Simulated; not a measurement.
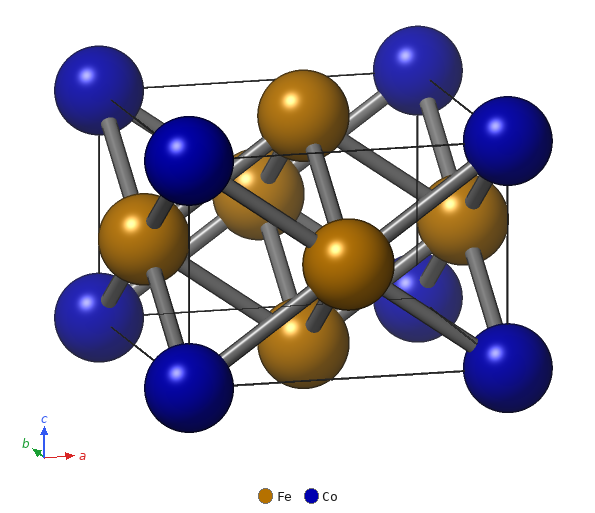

Crystal structure, ball-and-stick style, seen slightly off an axis. The edges of the conventional unit cell are marked. Cell: a = 4.03 Å, b = 4.03 Å, c = 2.84 Å, α = 90.00°, β = 90.00°, γ = 90.00°.

Its origin is a structure listed in the Materials Project. Earlier steps of the study may have refined or changed the cell and positions. The program was used for an electronic-structure calculation on it.

> Describe the crystal.

This is Fe3Co. It belongs to space group P4/mmm (No. 123) and has a primitive tetragonal lattice. In the cell are 3 Fe, 1 Co, which makes 1 formula unit. The Co atoms are each bonded to eight Fe in a cubic arrangement at about 2.5 Å. Fe takes two kinds of site: 1c with eight Fe in a cubic arrangement at about 2.5 Å; 2e with four Fe and four Co in a cubic arrangement (about 2.5 Å to Fe, 2.5 Å to Co). Some metal-metal contacts may not be counted. The bonds build a three-dimensional framework.

Calculation details: DFT PBEsol, scalar-relativistic, plane waves, PAW; E_cut = 420 eV, a 10×10×14 k-point grid, Gaussian smearing of 0.1 eV, collinear spins.

> Which atoms carry magnetic moments in this run, and how do they order?

The state reached is ferromagnetic. Sizes: Fe 2.4 to 2.6 μB and Co 1.8 μB; net moment 9.3 μB in the run's cell of 4 atoms.

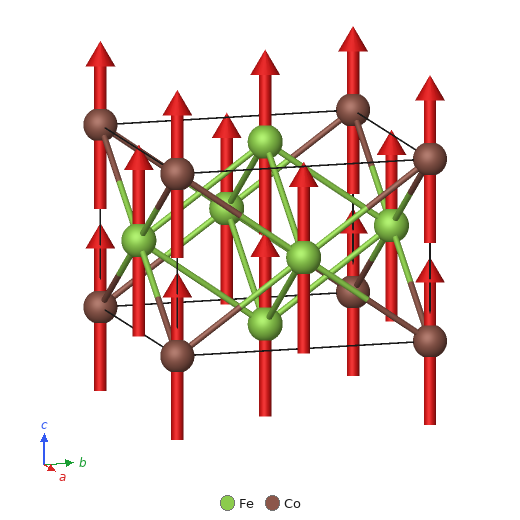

Site moments above 0.25 μB as arrows, small induced ones on non-metal atoms left out (red along the largest or up, blue against, purple across). The run's cell of 4 atoms is drawn.

> What is the electronic character?

No gap: in this calculation bands cross the Fermi level.

> What are the atomic charges by Bader's partition?

Fe -0.01 to +0.10 e; Co -0.20 e.

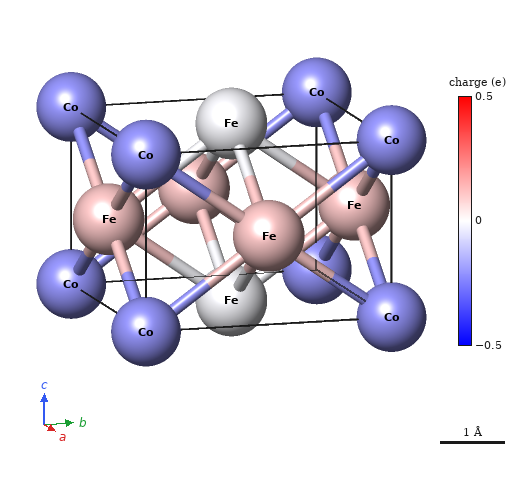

The atoms coloured by those charges. The run's cell of 4 atoms is drawn.

> Are forces and stress small enough to call this relaxed?

No. All forces vanish to within 0.01 eV/Å. The pressure is -9.2 GPa, so the cell would contract.

Cost: the PBEsol single point behind this (4 atoms in its input) took 4.3 min on one thread of AMD EPYC (Zen 3), with a peak memory of 0.92 GiB. Launch command: `dft run input.yaml --threads 1 --pin off --max-ram 2560MiB --backend cpu --events-out ev --progress --plain --runs-dir out`. The host was shared, and the program was a development build.
